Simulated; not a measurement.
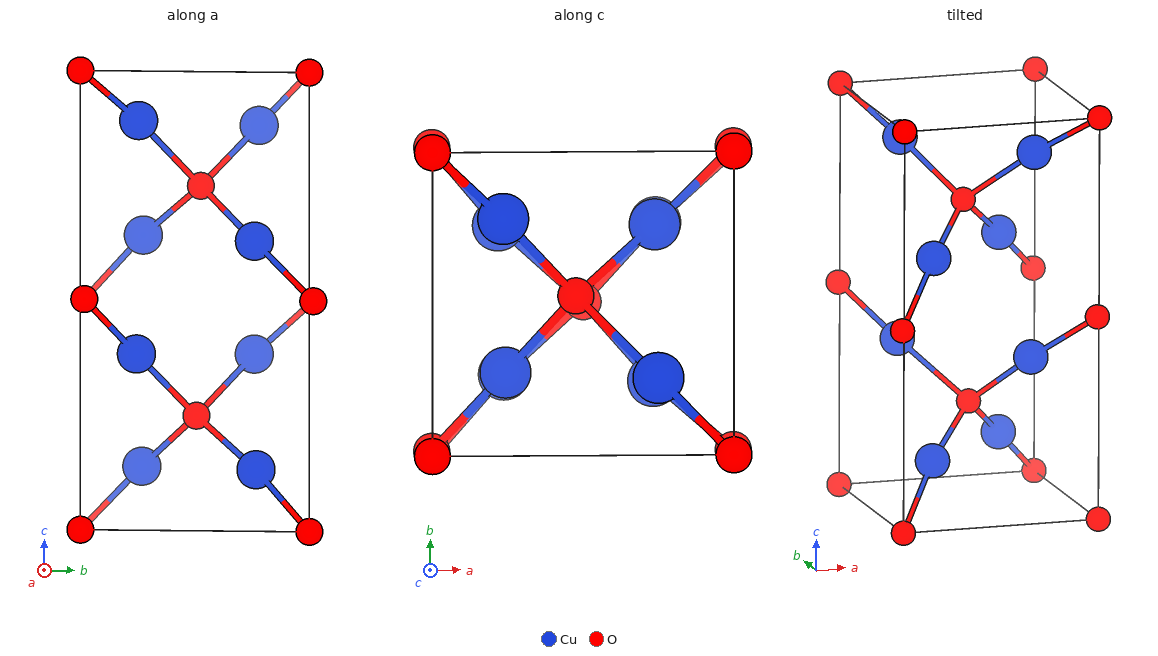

The image is a ball-and-stick drawing of a crystal, viewed along the a axis, along the c axis and slightly off an axis. The wireframe shows the unit cell.

Cell parameters: a = 4.273 Å, b = 4.305 Å, c = 8.635 Å, α = 90.55°, β = 90.60°, γ = 89.66°.

**Find the formula by counting the atoms in the cell.**

Cu2O. The cell holds 8 Cu, 4 O, counting shared atoms by their share.

**What is Cu bonded to?**

Two O in a nearly linear arrangement at about 1.7 to 2.0 Å. Not all metal-metal contacts are counted.

**Which atoms are bonded to O?**

Each O has four Cu in a distorted tetrahedral arrangement at about 1.7 to 2.0 Å.

**What do the bonds build: molecules, chains, layers or a framework?**

The bonds build a three-dimensional framework.

**From which higher-symmetry structure does this one deviate slightly?**

It is a distorted form of a primitive cubic structure, space group Pn-3m (No. 224) within 0.45 Å: cuprite (Cu₂O) type.

It goes back to a structure as deposited in the Crystallography Open Database. The cell was then strained or its atoms displaced on purpose. It was run through an electronic-structure code as a DFT input.

At this level of theory the run's own cell isn't at rest (force components up to 3.5 eV/Å), so its distances can differ from those at equilibrium, the more so the softer the solid.

The PBE single point behind this (12 atoms in its input) took 40 s on 2 threads of Intel Xeon 6975P-C (Granite Rapids), with a peak memory of 1.1 GiB. The command was `dft run input.yaml --threads 2 --pin off --max-ram 5120MiB --backend cpu --events-out ev --progress --plain --runs-dir out`. The host was shared with other jobs. The program was a development build.
